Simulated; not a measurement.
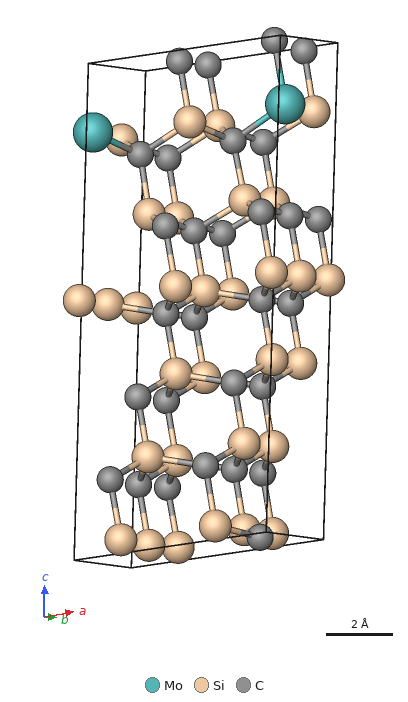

Figure 1. The input geometry (ball-and-stick view of the cell of the calculation, seen at an oblique angle). Near neighbours in the crystal (not all of them lie inside the picture): Mo has 4 C at 2.00 to 2.01 Å; Si has 4 C at 1.87 to 1.90 Å; C has 4 Si at 1.87 to 1.90 Å; C has 1 Mo at 2.00 to 2.01 Å and 3 Si at 1.87 to 1.89 Å.

# Run report: MoSi23C24 (charge +1), single-point calculation (part 1 of 2)

MoSi23C24 (defect cell, 48 atoms in the cell, total charge +1), computed with DFT PBE, scalar-relativistic, plane waves, PAW, spin-polarised.

The structure derives from an entry of the Crystallography Open Database.

Output
```
Engine: dft, aarch64-unknown-linux-gnu
Pseudopotentials: kind: paw
Pseudopotential: Mo, paw, valence charge 14, recommended cutoff 420 eV (normal), Mo.paw
Pseudopotential: Si, paw, valence charge 4, recommended cutoff 420 eV (normal), Si.paw
Pseudopotential: C, paw, valence charge 4, recommended cutoff 420 eV (normal), C.paw
Functional definition: PBE
  parameter kappa = 0.804
  parameter beta = 0.06672455060314922
  exchange = pbe_x(kappa = kappa, mu = beta*pi^2/3)
  correlation = pbe_c(beta = beta)
Crystal: 48 atoms, lattice volume = 496.605 Å³
Basis set: ecut = 420 eV, 9737 PW (Γ), exchange–correlation on 90×90×216 points (8 copies of the dense FFT grid, shifted against one another)
Bands: 150, of which v1, the nominal top of the filled ones, is band 101 counted from 1 (100 counted from 0)
Symmetry: 1 space group operations
Space group: P1 (ITA 1), of the structure as read, at distance tolerance 7.9e-5 Å
Magnetic group: BNS 1.1 (UNI 1), of the structure as read, at distance tolerance 7.9e-5 Å
k-points: 8
Non-local potential: Mo, projectors of the file, l = 0: 3, l = 1: 2, l = 2: 2, l = 3: 1
Non-local potential: Si, projectors of the file, l = 0: 2, l = 1: 2, l = 2: 2
Non-local potential: C, projectors of the file, l = 0: 2, l = 1: 2, l = 2: 1
PAW form: soft (Blöchl's): semilocal exchange-correlation on the pseudo side does not see the compensation charge
PAW one-centre angular grid: Mo, 590 points (default); XC on 64 Gauss nodes
PAW one-centre angular grid: Si, 110 points (default); XC on 64 Gauss nodes
PAW one-centre angular grid: C, 110 points (default); XC on 64 Gauss nodes
Initial density: superposition of atomic densities (chi_scale 0.1, normalization cell)
Starting moments: Σ|m| = 1.17 μB on 5 of 48 sites
Initial wavefunctions: pseudopotential atomic-orbital guess
Functional: x = pbe(κ = 0.804, μ = 0.2195149727645171), c = pbe(β = 0.06672455060314922)
SCF iter   1: F=—  HF=-25629.295736 eV  |F-HF|=—  |Δ(HF+E_count)|=         —  Δρ=7.61e-2 (↑7.54e-2 ↓7.61e-2)  dr2=1.46e2  dr2_m=8.07e-2  M=0.008 μB ∫|m|=0.106 μB  β_m=0.30  ethr=3.10e-3  ⟨swp⟩=6.0  Hψ=10766  notcnv=0  defer=290
Mixer restart at iter 1: flushing history
preconditioner: auto → Resta (q_TF=auto, 2.347 Å⁻¹)  ε∞=4.4  [insulator: Δε(μ)=0.146 eV  Ē_g=12.549 eV  σ=0.050 eV  W_gap=0.96  n_scr=102 (ndim 8)  ℏωp=23.1 eV  f_vac=0.000  D(μ)=0.62/eV (n_scr^D=2)  ε∞_Penn≈4.4]
spin=Collinear: Resta preconditioning applied to the charge; magnetization (m = ρ↑ − ρ↓) channel mixes plain (no charge-response kernel on spin).
SCF iter   2: F=—  HF=-25614.565293 eV  |F-HF|=—  |Δ(HF+E_count)|=    1.47e1  Δρ=4.33e-2 (↑4.25e-2 ↓4.33e-2)  dr2=4.48e1  dr2_m=4.15e-2  M=0.000 μB ∫|m|=0.071 μB  β_m=0.48  ethr=3.10e-3  ⟨swp⟩=3.0  Hψ=4440  notcnv=0  defer=708
SCF iter   3: F=—  HF=-25616.882331 eV  |F-HF|=—  |Δ(HF+E_count)|=    2.32e0  Δρ=1.22e-2 (↑1.18e-2 ↓1.22e-2)  dr2=2.49e0  dr2_m=3.39e-3  M=0.001 μB ∫|m|=0.034 μB  β_m=0.73  ethr=3.10e-3  ⟨swp⟩=3.0  Hψ=4463  notcnv=0  defer=708
SCF iter   4: F=—  HF=-25617.480115 eV  |F-HF|=—  |Δ(HF+E_count)|=   5.98e-1  Δρ=2.33e-3 (↑2.33e-3 ↓2.29e-3)  dr2=1.98e-1  dr2_m=2.43e-5  M=0.000 μB ∫|m|=0.007 μB  β_m=0.84  ethr=1.24e-3  ⟨swp⟩=2.6  Hψ=3456  notcnv=0  defer=708
SCF iter   5: F=—  HF=-25617.506324 eV  |F-HF|=—  |Δ(HF+E_count)|=   2.62e-2  Δρ=7.52e-4 (↑7.43e-4 ↓7.52e-4)  dr2=2.30e-2  dr2_m=2.43e-6  M=0.000 μB ∫|m|=0.003 μB  β_m=0.84  ethr=9.83e-5  ⟨swp⟩=2.7  Hψ=3922  notcnv=0  defer=708
SCF iter   6: F=—  HF=-25617.510720 eV  |F-HF|=—  |Δ(HF+E_count)|=   4.40e-3  Δρ=2.50e-4 (↑2.48e-4 ↓2.50e-4)  dr2=1.03e-3  dr2_m=2.85e-7  M=0.000 μB ∫|m|=0.001 μB  β_m=0.87  ethr=1.15e-5  ⟨swp⟩=2.0  Hψ=4074  notcnv=0  defer=708
SCF iter   7: F=—  HF=-25617.511108 eV  |F-HF|=—  |Δ(HF+E_count)|=   3.88e-4  Δρ=7.81e-5 (↑7.75e-5 ↓7.81e-5)  dr2=1.19e-4  dr2_m=1.61e-8  M=0.000 μB ∫|m|=0.000 μB  β_m=0.90  ethr=5.14e-7  ⟨swp⟩=2.0  Hψ=3970  notcnv=0  defer=708
SCF iter   8: F=—  HF=-25617.511179 eV  |F-HF|=—  |Δ(HF+E_count)|=   7.15e-5  Δρ=2.24e-5 (↑2.24e-5 ↓2.22e-5)  dr2=1.21e-5  dr2_m=5.85e-10  M=0.000 μB ∫|m|=0.000 μB  β_m=0.88  ethr=5.93e-8  ⟨swp⟩=2.0  Hψ=3944  notcnv=0  defer=708
SCF iter   9: F=—  HF=-25617.510968 eV  |F-HF|=—  |Δ(HF+E_count)|=   2.12e-4  Δρ=5.61e-6 (↑5.61e-6 ↓5.58e-6)  dr2=5.61e-7  dr2_m=6.86e-11  M=0.000 μB ∫|m|=0.000 μB  β_m=0.92  ethr=6.00e-9  ⟨swp⟩=2.0  Hψ=3944  notcnv=0  defer=708
SCF iter  10: F=—  HF=-25617.510968 eV  |F-HF|=—  |Δ(HF+E_count)|=   3.98e-7  Δρ=1.77e-6 (↑1.75e-6 ↓1.77e-6)  dr2=8.33e-8  dr2_m=6.23e-12  M=0.000 μB ∫|m|=0.000 μB  β_m=0.91  ethr=2.79e-10  ⟨swp⟩=2.0  Hψ=3954  notcnv=0  defer=708
SCF iter  11: F=-25617.510968 eV  HF=-25617.510968 eV  |F-HF|=3.60e-9  |Δ(HF+E_count)|=   3.58e-8  Δρ=5.37e-7 (↑5.35e-7 ↓5.37e-7)  dr2=9.98e-9  dr2_m=4.54e-13  M=-0.000 μB ∫|m|=0.000 μB  ethr=4.14e-11  ⟨swp⟩=13.4  Hψ=16006  notcnv=0
SCF 1 converged in 11 iterations: F = -25617.510968 eV  dr2 = 9.98e-9
  greatest PAW one-centre occupation: 0.999 electrons in one spin orbital (limit 2), on the Mo atom at site 0 (counted from 0), in its partial waves of l = 0
```

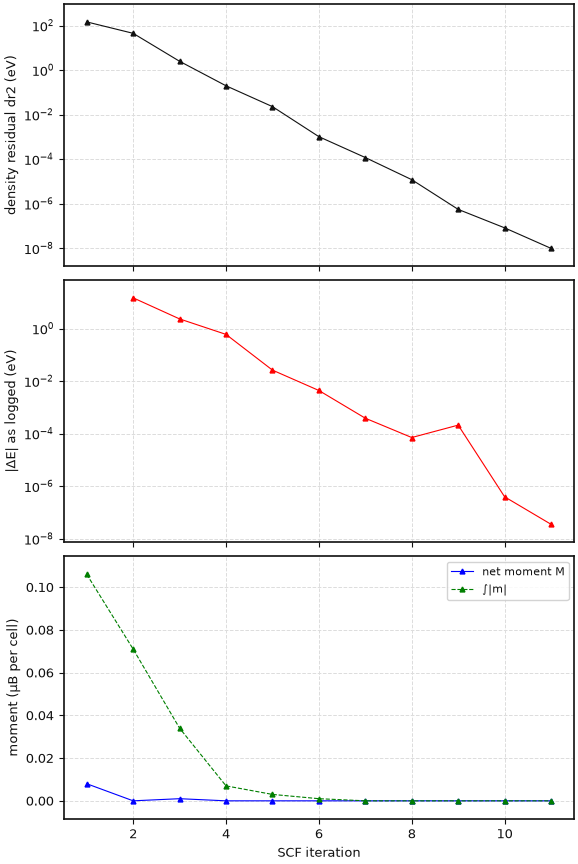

Figure 2. Convergence of the self-consistent field: density residual dr2, size of the energy change and magnetic moment against the SCF iteration. The residual falls at every step. The net moment stays at 0.0 μB per cell, and ∫|m| falls to zero.

```
WARN: the starting moments were not kept: the SCF closed with an absolute magnetisation of 1.4e-6 μB, where they sum to 1.17 μB in size (5 sites). That is at most 0.1 of that sum. Measured as dr2_m measures the in/out step, that magnetisation stands 8.0e-14 eV from none, at or under the dr2_threshold of 1.0e-7 eV: it is no larger than a step whose dr2_m would equal this threshold. The system may hold no moment; this SCF shows only that its start led to no more than that. To try another start: raise the starting moments (crystal.atoms[].spin, magnetization.per_species, magnetization.initial_magnetization, or on a non-collinear deck that types none of these the spinor_matrix: blocks that start its atoms; where the total moment is fixed, keep their sum and leave initial_magnetization as it is; typed ones take the place of any that the run laid by itself, positive ones on a crystal's lanthanoids without a Hubbard term where scf.initial_density.shell_occupations: [] is typed) or, if the notice of its spin-set hold's release reads "site moments contracting" or "site moments show no strong build", lengthen the hold (scf.mixing.spin_hold: { on: { confirm: 4 } }). Each may lead to a state that holds a moment. A second SCF, from the converged charge density, with the starting moments and any scf.initial_density.shell_occupations laid on it anew, would have followed, and was not run: the deck does not ask for one (magnetization.retry_lost_moments is false, the default). To let it run, set magnetization.retry_lost_moments: true and run the deck again, where that key's refused combinations let it; where memory then withholds it, that run's warning says so.
SCF converged after 11 iterations
Magnetization: -0.0000 μB (100.5000 up, 100.5000 down)
Absolute magnetization: 0.0000 μB (∫|ρ↑−ρ↓|, with the PAW one-centre terms)
Spin contamination: 0.0000 ħ² per cell (⟨S²⟩ above its minimum at these occupations)
Per-site moments (μB) at R_I (Å): [(-2.036417844035861e-8, 0.8237683960873731), (2.625996903684723e-8, 0.7717909273811028), (2.5393612198291546e-8, 0.7716456622861158), (2.527238332873224e-8, 0.7716398277750152), (-1.88891501723314e-9, 0.7755319152072034), (-1.5992494271765406e-9, 0.7763553313461146), (-9.149930489320721e-10, 0.7752719055102113), (-1.1757232774672855e-9, 0.7752528650857102), (-5.567710969257135e-10, 0.7766607358179399), (-4.4371303888403725e-10, 0.7732168765106194), (-7.301863247560064e-10, 0.7760711949182875), (-1.2919267010900279e-9, 0.7760644320544868), (1.5667689477983308e-8, 0.7703314333894358), (1.127807850013336e-9, 0.7787188564308584), (1.5663455278086398e-8, 0.7701735386420289), (1.5653231391861448e-8, 0.7701758681616477), (6.811848422690888e-10, 0.775625743307338), (1.3456875247150533e-8, 0.7716969309168652), (1.4812485228026417e-8, 0.771800966072858), (1.421849547902555e-8, 0.7717682617269758), (2.5492456526598455e-9, 0.7783307110403036), (1.5432298151507619e-9, 0.7729327868145629), (3.7190069812770128e-9, 0.7730095841562189), (2.19813230539718e-9, 0.7729698401504408), (5.419498747058851e-10, 0.775345304494126), (5.661295014556445e-9, 0.7732168765106194), (-3.3365648890358806e-10, 0.7752630678967471), (-1.6530787170638775e-9, 0.7752440183969265), (3.813850305715612e-9, 0.7729698401504408), (-1.4824223298571107e-9, 0.7794384164090289), (-3.911659122092728e-9, 0.7729341449223238), (9.98705206678815e-10, 0.7729327868145629), (-9.957159165400348e-8, 0.7701735386420289), (-6.583576973845955e-9, 0.7785368656041651), (5.881628647690592e-10, 0.778437143475686), (7.856037476049571e-10, 0.778431418805059), (7.675652927445382e-9, 0.7755319152072034), (1.0941023046283143e-8, 0.7763553313461146), (8.066243765011517e-9, 0.7758196411170146), (1.0103525681447821e-8, 0.7757940762160154), (2.856486504646595e-8, 0.7716398277750152), (-1.0383574397839308e-7, 0.7716969309168652), (-1.0188021014581589e-7, 0.771800966072858), (-1.065865644641246e-7, 0.7717682617269758), (2.246721185607232e-9, 0.777259749586177), (9.481847927263302e-9, 0.7740253577141895), (8.740587333690293e-9, 0.7748796526236533), (9.710892655983123e-9, 0.7748771712352726)]
Free energy (F): -25617.510968 eV
Harris-Foulkes:  -25617.510968 eV  (|F-HF|=3.60e-9)
Internal energy: -25617.510813 eV  (E = F + TS)
E sigma→0 (E₀):  -25617.510891 eV
Entropy (-TS):   -0.000155 eV (-0.003 meV/atom)
Fermi energy:    10.513397 eV
--- Per-component energies (eV) ---
  E_band       = 525.189407
  E_kinetic    = 3649.747871
  E_local      = -4273.518291  (includes V_loc(G=0)·N_el)
  E_nonlocal   = 1360.978358
  E_hartree    = 1472.338351
  E_xc         = -2650.014923
  E_vxc        = -2793.606452  (∫ρ·V_xc dr)
  E_paw        = -17378.835022  (= ΣΔE_a)
  E_vpaw       = -363.086413  (= ΣTr[D̂ρ^β])
  E_aug_tail   = 0.000349  (compensation charges beyond the density's cutoff)
  E_ewald      = -7798.207507
  E_smearing   = -0.000155  (= −TS)
  E_closure    = 0.000000  (closes the sum)
  E_deformation_potential = 18.472482  (in the stress; not in F)
  Σ components = -25617.510968   (vs F -25617.510968, Δ=0.00e0)
--- Forces (eV/Å), atoms counted from 1 ---
  atom   1  Mo     0.00085046     0.00164141    -0.36197675
  atom   2  Si    -0.00048628     0.53700304     0.49386136
  atom   3  Si     0.46454823    -0.26894143     0.49415685
  atom   4  Si    -0.46515621    -0.26732068     0.49280587
  atom   5  Si     0.00087226    -0.02233782    -0.11404894
  atom   6  Si    -0.00033841     0.02604058    -0.05967050
  atom   7  Si     0.04171162    -0.00184104    -0.11302468
  atom   8  Si    -0.04207857    -0.00086537    -0.11253649
  atom   9  Si    -0.00040535     0.02766025    -0.33119187
  atom  10  Si     0.00082694    -0.01211747    -0.52945336
  atom  11  Si    -0.03408287    -0.00728829    -0.34457450
  atom  12  Si     0.03514590    -0.00831292    -0.34383359
  atom  13  Si    -0.00098659    -0.29626033     0.42806710
  atom  14  Si    -0.00048860     0.00307746     0.53602542
  atom  15  Si     0.25972547     0.14764768     0.42688146
  atom  16  Si    -0.25868621     0.14584340     0.42734246
  atom  17  Si     0.00034985     0.00019805    -0.34711053
  atom  18  Si     0.00043464    -0.16369484    -0.85310176
  atom  19  Si    -0.14167204     0.08128269    -0.84951867
  atom  20  Si     0.14372789     0.08122828    -0.85262783
  atom  21  Si     0.00008967     0.00292332     0.37886501
  atom  22  Si     0.00037743    -0.16508004     0.17976326
  atom  23  Si    -0.14493299     0.08086294     0.19036594
  atom  24  Si     0.14610140     0.08115039     0.19097924
  atom  25  C     -0.00203748     0.04768175     0.41784004
  atom  26  C     -0.00043166     0.00549381     0.82076454
  atom  27  C     -0.03813787    -0.02565346     0.41720730
  atom  28  C      0.03686514    -0.02736883     0.41626269
  atom  29  C     -0.00112913     0.09587159    -0.30716544
  atom  30  C      0.00044646     0.00237456    -0.21866539
  atom  31  C     -0.08137941    -0.04834458    -0.30730701
  atom  32  C      0.08219787    -0.05011621    -0.30887010
  atom  33  C      0.00096336    -0.00129018    -0.94084041
  atom  34  C      0.00093973    -0.11472213    -0.36860154
  atom  35  C     -0.09880460     0.05635692    -0.36922950
  atom  36  C      0.10060178     0.05681554    -0.36744547
  atom  37  C     -0.00027500     0.00935923     0.28870032
  atom  38  C     -0.00006459     0.03033186     0.29149086
  atom  39  C      0.01729545    -0.02000572     0.28061996
  atom  40  C     -0.01807008    -0.02064643     0.28296991
  atom  41  C     -0.00025652     0.00019479    -0.01467588
  atom  42  C     -0.00274737    -0.30527723     0.36652985
  atom  43  C     -0.26269715     0.15123880     0.36957347
  atom  44  C      0.26136910     0.15567147     0.37000466
  atom  45  C      0.00010968     0.00291329    -0.04665488
  atom  46  C      0.00021289     0.04196387    -0.01670130
  atom  47  C      0.03360670    -0.02236508    -0.04094895
  atom  48  C     -0.03402510    -0.02297666    -0.04129638
  max |Σ_I F_I| component: 5.82e-6 eV/Å
--- Band table (eV; the first three rows and the last of 16) ---
  k-point 0 ↑: bands = ["-51.1662", "-25.3982", "-25.3976", "-25.3268", "-5.5339", "-5.0082", "-4.8402", "-3.5032", "-3.3674", "-2.3008", "-2.2962", "-2.0402", "-1.9641", "-1.9236", "-1.9060", "-1.8577", "-1.6220", "-1.5375", "-1.4536", "-1.3538", "-1.2742", "-1.1280", "-1.0093", "-0.8502", "-0.8217", "-0.5419", "-0.5155", "-0.4745", "1.3908", "1.4399", "1.4891", "1.5378", "1.5950", "1.6631", "1.8804", "1.9830", "2.0871", "2.2243", "2.4694", "2.5134", "2.8008", "2.8756", "2.9824", "2.9863", "3.0201", "3.2161", "3.4905", "3.8065", "4.8566", "5.2330", "5.4287", "5.5434", "5.5961", "5.6084", "5.9504", "6.2262", "6.4038", "6.4167", "6.5089", "6.6840", "6.7328", "6.7479", "6.8018", "6.8415", "6.8916", "6.9706", "7.0012", "7.1551", "7.2271", "7.2534", "7.3179", "7.3760", "7.5413", "7.6048", "7.6353", "7.7460", "7.8255", "7.9081", "8.0823", "8.1248", "8.2427", "8.2941", "8.3780", "8.4162", "8.4380", "8.4497", "8.8040", "8.8206", "8.8680", "8.8979", "8.9335", "9.0615", "9.0694", "9.4223", "9.4312", "9.6938", "9.7007", "9.7358", "10.0758", "10.0824", "10.3987", "10.3992", "11.2536", "11.6355", "11.6635", "12.2719", "12.2907", "12.4013", "12.9482", "13.2001", "13.2815", "13.5423", "13.5874", "13.6049", "13.9001", "14.0002", "14.0406", "14.7040", "14.8449", "15.1161", "15.1515", "15.2806", "15.3137", "15.3818", "15.4259", "15.5110", "15.7132", "15.8690", "15.8714", "16.1436", "16.2755", "16.3232", "16.3355", "16.5503", "16.5887", "16.7425", "16.8196", "16.9221", "16.9407", "16.9708", "16.9811", "17.0413", "17.2116", "17.2440", "17.3248", "17.4358", "17.4713", "17.6593", "17.7453", "17.7599"]
```

Run time: the run behind this (48 atoms in its input) took 5.4 min of wall time on 4 threads of Arm Neoverse N1, with a peak memory of 2.5 GiB. Launch command: `dft run input.yaml --threads 4 --pin off --max-ram 10240MiB --backend cpu --events-out ev --progress --plain --runs-dir out`. The host was shared, so the time is rough. The program was a development build.
